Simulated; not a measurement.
# Ti₁₆O₃₁: geometry relaxation (part 1 of 3)

- system: Ti₁₆O₃₁ (defect cell, 47 atoms in the cell)
- method: DFT PBE, scalar-relativistic, plane waves, PAW, spin-polarised

The structure derives from a Materials Project entry.

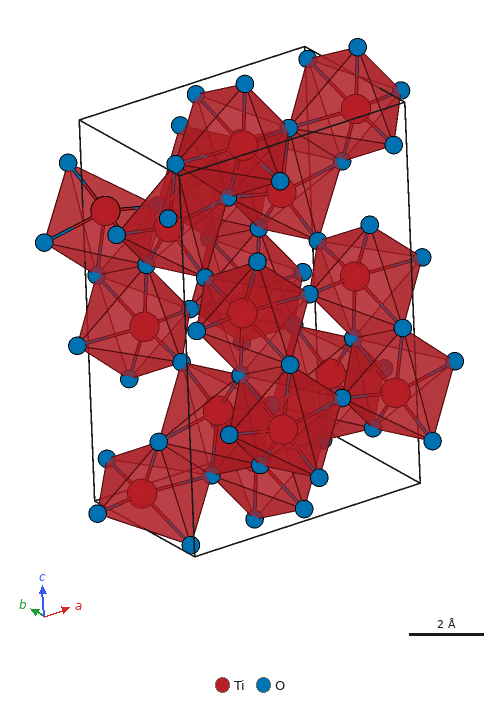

Figure 1. The input geometry (polyhedral view of the cell of the calculation, seen slightly off an axis; polyhedra are completed across the faces of the cell). An atom can appear more than once, as a periodic image.

Summary:

- outcome: converged
- electrons treated: 378
- free energy: −57649.7137 eV
- Fermi energy: 8.772 eV
- net moment of the cell: 0.00 μB
- integrated absolute moment: 0.00 μB
- final volume: 586.83 Å³
- largest force (length of the vector) at the end: 0.034 eV/Å
- hardware: 4 threads of Arm Neoverse N1, 98 GiB of memory available, shared host
- wall time: 8.9 min (CPU time 35 min)
- peak memory: 3 GiB

Notes:

Warnings of the run: starting moments were lost or changed. The k-point mesh may be coarse for a cell of this size, so the results may not be converged.

Input file:
```yaml
crystal:
  lattice:
    - [0.0, -7.533873, 0.0]
    - [-4.225251, -1.883468, -6.328967]
    - [8.081903, -1.883468, -6.328967]
  atoms:
    - { symbol: Ti, position: [0.17906, 0.837166, 0.446595] }
    - { symbol: Ti, position: [0.67906, 0.837166, 0.446595] }
    - { symbol: Ti, position: [0.42906, 0.337166, 0.946595] }
    - { symbol: Ti, position: [0.92906, 0.337166, 0.946595] }
    - { symbol: Ti, position: [0.1772496313, 0.5434444244, 0.7511923484], spin: 0.5 }
    - { symbol: Ti, position: [0.4276, 0.044871, 0.24473] }
    - { symbol: Ti, position: [0.6776, 0.544871, 0.74473] }
    - { symbol: Ti, position: [0.9276, 0.044871, 0.24473] }
    - { symbol: Ti, position: [0.0636431889, 0.662277114, 0.0562541205], spin: 0.5 }
    - { symbol: Ti, position: [0.570941, 0.662832, 0.053405] }
    - { symbol: Ti, position: [0.32094, 0.162834, 0.553405] }
    - { symbol: Ti, position: [0.82094, 0.162834, 0.553405] }
    - { symbol: Ti, position: [0.0767843375, 0.9492551962, 0.753833507], spin: 0.5 }
    - { symbol: Ti, position: [0.3224, 0.455129, 0.25527] }
    - { symbol: Ti, position: [0.5724, 0.955129, 0.75527] }
    - { symbol: Ti, position: [0.8224, 0.455129, 0.25527] }
    - { symbol: O, position: [0.342495, 0.256657, 0.373363] }
    - { symbol: O, position: [0.592495, 0.756657, 0.873363] }
    - { symbol: O, position: [0.842495, 0.256657, 0.373363] }
    - { symbol: O, position: [0.176651, 0.008628, 0.284768] }
    - { symbol: O, position: [0.676651, 0.008629, 0.284768] }
    - { symbol: O, position: [0.4267269015, 0.5092932138, 0.7861171371] }
    - { symbol: O, position: [0.9309251168, 0.5043920834, 0.7844492886] }
    - { symbol: O, position: [0.0043892374, 0.8668679569, 0.1293133045] }
    - { symbol: O, position: [0.501177, 0.864834, 0.130457] }
    - { symbol: O, position: [0.251177, 0.364834, 0.630457] }
    - { symbol: O, position: [0.751177, 0.364834, 0.630457] }
    - { symbol: O, position: [0.1590758198, 0.7436689899, 0.6266250431], spin: 0.5 }
    - { symbol: O, position: [0.407505, 0.243342, 0.126637] }
    - { symbol: O, position: [0.657505, 0.743342, 0.626637] }
    - { symbol: O, position: [0.907505, 0.243342, 0.126637] }
    - { symbol: O, position: [0.086875, 0.089738, 0.562762] }
    - { symbol: O, position: [0.3400235375, 0.5899347297, 0.0616558298] }
    - { symbol: O, position: [0.586875, 0.089738, 0.562762] }
    - { symbol: O, position: [0.83595463, 0.5920521587, 0.0582123256] }
    - { symbol: O, position: [0.248823, 0.635165, 0.369543] }
    - { symbol: O, position: [0.748823, 0.635166, 0.369543] }
    - { symbol: O, position: [0.498823, 0.135165, 0.869543] }
    - { symbol: O, position: [0.9999415963, 0.1313637813, 0.8683372837] }
    - { symbol: O, position: [0.1602270071, 0.4083273589, 0.939980602] }
    - { symbol: O, position: [0.413125, 0.910261, 0.437239] }
    - { symbol: O, position: [0.663125, 0.410261, 0.937239] }
    - { symbol: O, position: [0.913125, 0.910261, 0.437239] }
    - { symbol: O, position: [0.073349, 0.491372, 0.215232] }
    - { symbol: O, position: [0.573349, 0.491371, 0.215232] }
    - { symbol: O, position: [0.3228631731, 0.9907445855, 0.713578006] }
    - { symbol: O, position: [0.820076823, 0.9888836597, 0.7146011975] }
magnetization:
  spin_polarized: true
basis:
  ecutwfc: 420
  fft_grid_basis: typed
kpoints:
  mp_grid: { grid: [2, 2, 1] }
hamiltonian:
  xc: pbe
  pseudopotentials: { kind: paw }
scf:
  occupations: { method: gaussian, width: 0.05 }
output:
  forces: true
  stress: false
  eigenvalues: false
  bader: false
  write_density: false
  volumetric_format: npy
  populations: true
relax:
  adjacent_minimum: "off"
  max_steps: 30
  f_tol: 0.05
```

Run as:
```bash
dft run input.yaml --threads 4 --pin off --max-ram 10240MiB --backend cpu --events-out ev --progress --plain --runs-dir out
```

What the program printed:
```
settings of this run that can trade accuracy for cost: output.eigenvalues: false. Do not mix this run's numbers with those of runs without the same settings; the input reference describes each key
Engine: dft, aarch64-unknown-linux-gnu
Pseudopotentials: kind: paw
Pseudopotential: Ti, paw, valence charge 12, recommended cutoff 420 eV (normal), Ti.paw
Pseudopotential: O, paw, valence charge 6, recommended cutoff 420 eV (normal), O.paw
Functional definition: PBE
  parameter kappa = 0.804
  parameter beta = 0.06672455060314922
  exchange = pbe_x(kappa = kappa, mu = beta*pi^2/3)
  correlation = pbe_c(beta = beta)
Crystal: 47 atoms, lattice volume = 586.825 Å³
Basis set: ecut = 420 eV, 11453 PW (Γ), exchange–correlation on 108×108×144 points (8 copies of the dense FFT grid, shifted against one another)
Bands: 237, of which v1, the nominal top of the filled ones, is band 189 counted from 1 (188 counted from 0)
Symmetry: 1 space group operations
Space group: P1 (ITA 1), of the structure as read, at distance tolerance 8.4e-5 Å
Magnetic group: BNS 1.1 (UNI 1), of the structure as read, at distance tolerance 8.4e-5 Å
k-points: 4
Non-local potential: Ti, projectors of the file, l = 0: 3, l = 1: 2, l = 2: 3, l = 3: 1
Non-local potential: O, projectors of the file, l = 0: 2, l = 1: 2, l = 2: 1
PAW form: soft (Blöchl's): semilocal exchange-correlation on the pseudo side does not see the compensation charge
PAW one-centre angular grid: Ti, 590 points (default); XC on 64 Gauss nodes
PAW one-centre angular grid: O, 110 points (default); XC on 64 Gauss nodes
Initial density: superposition of atomic densities (chi_scale 0.1, normalization cell, long waves kept (reshape's long-wave potential 0.29 eV rms))
Starting moments: Σ|m| = 2 μB on 4 of 47 sites
Initial wavefunctions: pseudopotential atomic-orbital guess
Functional: x = pbe(κ = 0.804, μ = 0.2195149727645171), c = pbe(β = 0.06672455060314922)
SCF iter   1: F=—  HF=-57651.009367 eV  |F-HF|=—  |Δ(HF+E_count)|=         —  Δρ=3.04e-2 (↑2.86e-2 ↓3.04e-2)  dr2=2.27e1  dr2_m=3.33e-1  M=0.164 μB ∫|m|=0.863 μB  β_m=0.30  ethr=3.10e-3  ⟨swp⟩=4.8  Hψ=7083  notcnv=0  defer=39
Mixer restart at iter 1: flushing history
preconditioner: auto → Resta (q_TF=auto, 2.535 Å⁻¹)  ε∞=7.3  [insulator: Δε(μ)=0.057 eV  Ē_g=9.683 eV  σ=0.050 eV  W_gap=0.57  n_scr=158 (ndim 8)  ℏωp=24.2 eV  f_vac=0.045  D(μ)=7.20/eV (n_scr^D=32)  ε∞_Penn≈7.3]
spin=Collinear: Resta preconditioning applied to the charge; magnetization (m = ρ↑ − ρ↓) channel mixes plain (no charge-response kernel on spin).
SCF iter   2: F=—  HF=-57649.102577 eV  |F-HF|=—  |Δ(HF+E_count)|=    1.91e0  Δρ=2.13e-2 (↑1.90e-2 ↓2.13e-2)  dr2=1.07e1  dr2_m=2.15e-1  M=0.002 μB ∫|m|=0.698 μB  β_m=0.52  ethr=3.10e-3  ⟨swp⟩=3.0  Hψ=3224  notcnv=0  defer=336
SCF iter   3: F=—  HF=-57649.579082 eV  |F-HF|=—  |Δ(HF+E_count)|=   4.77e-1  Δρ=1.03e-2 (↑1.01e-2 ↓1.03e-2)  dr2=3.43e0  dr2_m=2.94e-2  M=0.000 μB ∫|m|=0.347 μB  β_m=0.55  ethr=2.83e-3  ⟨swp⟩=2.4  Hψ=2697  notcnv=0  defer=336
SCF iter   4: F=—  HF=-57649.219529 eV  |F-HF|=—  |Δ(HF+E_count)|=   3.60e-1  Δρ=4.60e-3 (↑4.60e-3 ↓4.54e-3)  dr2=6.06e-1  dr2_m=2.02e-3  M=-0.000 μB ∫|m|=0.131 μB  β_m=0.59  ethr=9.07e-4  ⟨swp⟩=2.4  Hψ=3143  notcnv=0  defer=302
SCF iter   5: F=—  HF=-57649.290343 eV  |F-HF|=—  |Δ(HF+E_count)|=   7.08e-2  Δρ=2.33e-3 (↑2.33e-3 ↓2.33e-3)  dr2=1.60e-1  dr2_m=8.91e-4  M=-0.000 μB ∫|m|=0.084 μB  β_m=0.67  ethr=1.60e-4  ⟨swp⟩=2.0  Hψ=2686  notcnv=0  defer=302
SCF iter   6: F=—  HF=-57649.372526 eV  |F-HF|=—  |Δ(HF+E_count)|=         —  Δρ=1.42e-3 (↑1.42e-3 ↓1.39e-3)  dr2=6.82e-2  dr2_m=1.57e-4  M=-0.000 μB ∫|m|=0.051 μB  β_m=0.67  ethr=4.24e-5  ⟨swp⟩=2.0  Hψ=2806  notcnv=0  defer=302
SCF iter   7: F=—  HF=-57649.392531 eV  |F-HF|=—  |Δ(HF+E_count)|=   2.00e-2  Δρ=6.43e-4 (↑6.29e-4 ↓6.43e-4)  dr2=1.27e-2  dr2_m=4.90e-5  M=-0.000 μB ∫|m|=0.037 μB  β_m=0.74  ethr=1.81e-5  ⟨swp⟩=2.0  Hψ=2744  notcnv=0  defer=302
SCF iter   8: F=—  HF=-57649.403155 eV  |F-HF|=—  |Δ(HF+E_count)|=   1.06e-2  Δρ=5.59e-4 (↑5.59e-4 ↓5.52e-4)  dr2=9.78e-3  dr2_m=1.77e-5  M=-0.000 μB ∫|m|=0.029 μB  β_m=0.71  ethr=3.36e-6  ⟨swp⟩=2.0  Hψ=2757  notcnv=0  defer=302
SCF iter   9: F=—  HF=-57649.409105 eV  |F-HF|=—  |Δ(HF+E_count)|=   5.95e-3  Δρ=2.17e-4 (↑2.16e-4 ↓2.17e-4)  dr2=1.16e-3  dr2_m=7.54e-6  M=-0.000 μB ∫|m|=0.019 μB  β_m=0.67  ethr=2.59e-6  ⟨swp⟩=2.0  Hψ=2655  notcnv=0  defer=302
SCF iter  10: F=—  HF=-57649.409966 eV  |F-HF|=—  |Δ(HF+E_count)|=   8.61e-4  Δρ=1.02e-4 (↑9.80e-5 ↓1.02e-4)  dr2=2.44e-4  dr2_m=4.90e-6  M=-0.000 μB ∫|m|=0.015 μB  β_m=0.77  ethr=3.08e-7  ⟨swp⟩=2.0  Hψ=2784  notcnv=0  defer=302
SCF iter  11: F=—  HF=-57649.410365 eV  |F-HF|=—  |Δ(HF+E_count)|=   3.99e-4  Δρ=7.83e-5 (↑7.83e-5 ↓7.46e-5)  dr2=1.38e-4  dr2_m=2.05e-6  M=-0.000 μB ∫|m|=0.010 μB  β_m=0.67  ethr=6.46e-8  ⟨swp⟩=2.1  Hψ=2801  notcnv=0  defer=302
SCF iter  12: F=—  HF=-57649.410397 eV  |F-HF|=—  |Δ(HF+E_count)|=   3.22e-5  Δρ=3.08e-5 (↑3.08e-5 ↓2.76e-5)  dr2=2.33e-5  dr2_m=6.69e-7  M=-0.000 μB ∫|m|=0.009 μB  β_m=0.75  ethr=1.65e-8  ⟨swp⟩=2.0  Hψ=6109  notcnv=0
SCF iter  13: F=—  HF=-57649.410413 eV  |F-HF|=—  |Δ(HF+E_count)|=   1.59e-5  Δρ=2.39e-5 (↑2.16e-5 ↓2.39e-5)  dr2=1.25e-5  dr2_m=3.39e-7  M=-0.000 μB ∫|m|=0.007 μB  β_m=0.67  ethr=6.17e-9  ⟨swp⟩=4.0  Hψ=4208  notcnv=0
SCF iter  14: F=-57649.410414 eV  HF=-57649.410415 eV  |F-HF|=5.85e-7  |Δ(HF+E_count)|=   1.75e-6  Δρ=1.14e-5 (↑9.71e-6 ↓1.14e-5)  dr2=1.88e-6  dr2_m=1.87e-7  M=-0.000 μB ∫|m|=0.005 μB  ethr=3.30e-9  ⟨swp⟩=3.0  Hψ=3962  notcnv=0
WARN: the starting moments were not kept: the SCF closed with an absolute magnetisation of 4.9e-3 μB, where they sum to 2 μB in size (4 sites). That is at most 0.1 of that sum. Measured as dr2_m measures the in/out step, that magnetisation stands 3.9e-6 eV from none, at or under the dr2_threshold of 6.3e-5 eV: it is no larger than a step whose dr2_m would equal this threshold. The system may hold no moment; this SCF shows only that its start led to no more than that. To try another start: raise the starting moments (crystal.atoms[].spin, magnetization.per_species, magnetization.initial_magnetization, or on a non-collinear deck that types none of these the spinor_matrix: blocks that start its atoms; where the total moment is fixed, keep their sum and leave initial_magnetization as it is; typed ones take the place of any that the run laid by itself, positive ones on a crystal's lanthanoids without a Hubbard term where scf.initial_density.shell_occupations: [] is typed) or, if the notice of its spin-set hold's release reads "site moments contracting" or "site moments show no strong build", lengthen the hold (scf.mixing.spin_hold: { on: { confirm: 4 } }). Each may lead to a state that holds a moment. A second SCF, from the converged charge density, with the starting moments and any scf.initial_density.shell_occupations laid on it anew, would have followed, and was not run: the deck does not ask for one (magnetization.retry_lost_moments is false, the default). To let it run, set magnetization.retry_lost_moments: true and run the deck again, where that key's refused combinations let it; where memory then withholds it, that run's warning says so.
SCF 1 converged in 14 iterations: F = -57649.410414 eV  dr2 = 1.88e-6
  greatest PAW one-centre occupation: 0.999 electrons in one spin orbital (limit 2), on the Ti atom at site 7 (counted from 0), in its partial waves of l = 0
relax step   1: F+E_penalty+E_count = -57649.41041438 eV  Δ(F+E_penalty+E_count) = +0.000e0 eV  max|allowed force component| = 1.088e0 eV/Å  Δτ_max = 0.0000 Å  (14 SCF iters, dr2 threshold 6.25e-5 eV, accepted)
Initial density: handed on by an earlier stage of this run
Starting moments: Σ|m| = 2 μB on 4 of 47 sites; this step starts from the density that it was given
Initial wavefunctions: those handed on with the density
iter 1 solved again at ethr=2.62e-5 eV; its pass at ethr=3.10e-3 eV (dr2=9.89e-2 eV) is discarded
SCF iter   1: F=—  HF=-57649.622713 eV  |F-HF|=—  |Δ(HF+E_count)|=         —  Δρ=2.48e-3 (↑2.31e-3 ↓2.48e-3)  dr2=9.61e-2  dr2_m=5.60e-3  M=-0.004 μB ∫|m|=0.023 μB  β_m=0.65  ethr=2.62e-5  ⟨swp⟩=2.5  Hψ=5286  notcnv=0  defer=276
preconditioner: auto → Resta (q_TF=auto, 2.535 Å⁻¹)  ε∞=7.4  [insulator: Δε(μ)=0.125 eV  Ē_g=9.609 eV  σ=0.050 eV  W_gap=0.92  n_scr=158 (ndim 8)  ℏωp=24.2 eV  f_vac=0.130  D(μ)=3.06/eV (n_scr^D=6)  ε∞_Penn≈7.4]
spin=Collinear: Resta preconditioning applied to the charge; magnetization (m = ρ↑ − ρ↓) channel mixes plain (no charge-response kernel on spin).
SCF iter   2: F=—  HF=-57649.617461 eV  |F-HF|=—  |Δ(HF+E_count)|=   5.25e-3  Δρ=1.11e-3 (↑1.09e-3 ↓1.11e-3)  dr2=1.71e-2  dr2_m=9.54e-4  M=-0.000 μB ∫|m|=0.011 μB  β_m=0.54  ethr=2.54e-5  ⟨swp⟩=2.0  Hψ=2864  notcnv=0  defer=276
SCF iter   3: F=—  HF=-57649.620326 eV  |F-HF|=—  |Δ(HF+E_count)|=   2.87e-3  Δρ=5.94e-4 (↑5.80e-4 ↓5.94e-4)  dr2=5.82e-3  dr2_m=2.65e-4  M=-0.000 μB ∫|m|=0.007 μB  β_m=0.57  ethr=4.53e-6  ⟨swp⟩=2.0  Hψ=2772  notcnv=0  defer=276
SCF iter   4: F=—  HF=-57649.622050 eV  |F-HF|=—  |Δ(HF+E_count)|=   1.72e-3  Δρ=1.95e-4 (↑1.95e-4 ↓1.95e-4)  dr2=1.25e-3  dr2_m=9.14e-6  M=-0.000 μB ∫|m|=0.003 μB  β_m=0.66  ethr=1.54e-6  ⟨swp⟩=2.0  Hψ=2916  notcnv=0  defer=276
SCF iter   5: F=—  HF=-57649.622459 eV  |F-HF|=—  |Δ(HF+E_count)|=   4.09e-4  Δρ=1.22e-4 (↑1.21e-4 ↓1.22e-4)  dr2=5.04e-4  dr2_m=1.99e-7  M=-0.000 μB ∫|m|=0.002 μB  β_m=0.67  ethr=3.31e-7  ⟨swp⟩=2.0  Hψ=2938  notcnv=0  defer=276
SCF iter   6: F=—  HF=-57649.622394 eV  |F-HF|=—  |Δ(HF+E_count)|=   6.42e-5  Δρ=6.42e-5 (↑6.41e-5 ↓6.42e-5)  dr2=1.11e-4  dr2_m=2.95e-8  M=-0.000 μB ∫|m|=0.001 μB  β_m=0.66  ethr=1.33e-7  ⟨swp⟩=2.0  Hψ=2720  notcnv=0  defer=276
SCF iter   7: F=—  HF=-57649.622397 eV  |F-HF|=—  |Δ(HF+E_count)|=   2.34e-6  Δρ=2.81e-5 (↑2.81e-5 ↓2.74e-5)  dr2=2.23e-5  dr2_m=2.08e-8  M=-0.000 μB ∫|m|=0.001 μB  β_m=0.69  ethr=2.92e-8  ⟨swp⟩=2.0  Hψ=2720  notcnv=0  defer=276
SCF iter   8: F=—  HF=-57649.622440 eV  |F-HF|=—  |Δ(HF+E_count)|=   4.29e-5  Δρ=4.18e-5 (↑4.18e-5 ↓4.02e-5)  dr2=7.81e-5  dr2_m=6.98e-9  M=-0.000 μB ∫|m|=0.001 μB  β_m=0.76  ethr=5.90e-9  ⟨swp⟩=2.0  Hψ=3288  notcnv=0  defer=276
SCF iter   9: F=-57649.622425 eV  HF=-57649.622432 eV  |F-HF|=7.57e-6  |Δ(HF+E_count)|=   7.46e-6  Δρ=1.51e-5 (↑1.51e-5 ↓1.40e-5)  dr2=1.00e-5  dr2_m=6.29e-9  M=-0.000 μB ∫|m|=0.001 μB  ethr=5.90e-9  ⟨swp⟩=1.0  Hψ=4840  notcnv=0
the starting moments were not kept: the SCF closed with an absolute magnetisation of 8.4e-4 μB, where they sum to 2 μB in size (4 sites). That is at most 0.1 of that sum. Measured as dr2_m measures the in/out step, that magnetisation stands 1.2e-7 eV from none, at or under the dr2_threshold of 7.4e-5 eV: it is no larger than a step whose dr2_m would equal this threshold.
SCF 2 converged in 9 iterations: F = -57649.622425 eV  dr2 = 1.00e-5
  greatest PAW one-centre occupation: 0.999 electrons in one spin orbital (limit 2), on the Ti atom at site 5 (counted from 0), in its partial waves of l = 0
relax step   2: F+E_penalty+E_count = -57649.62242468 eV  Δ(F+E_penalty+E_count) = -2.120e-1 eV  max|allowed force component| = 5.593e-1 eV/Å  Δτ_max = 0.0639 Å  (9 SCF iters, dr2 threshold 7.40e-5 eV, accepted)
[... from here on the SCF iterations and repeated set-up lines of each step are left out, up to the last step ...]
SCF 3 converged in 12 iterations: F = -57649.541520 eV  dr2 = 4.52e-6
```
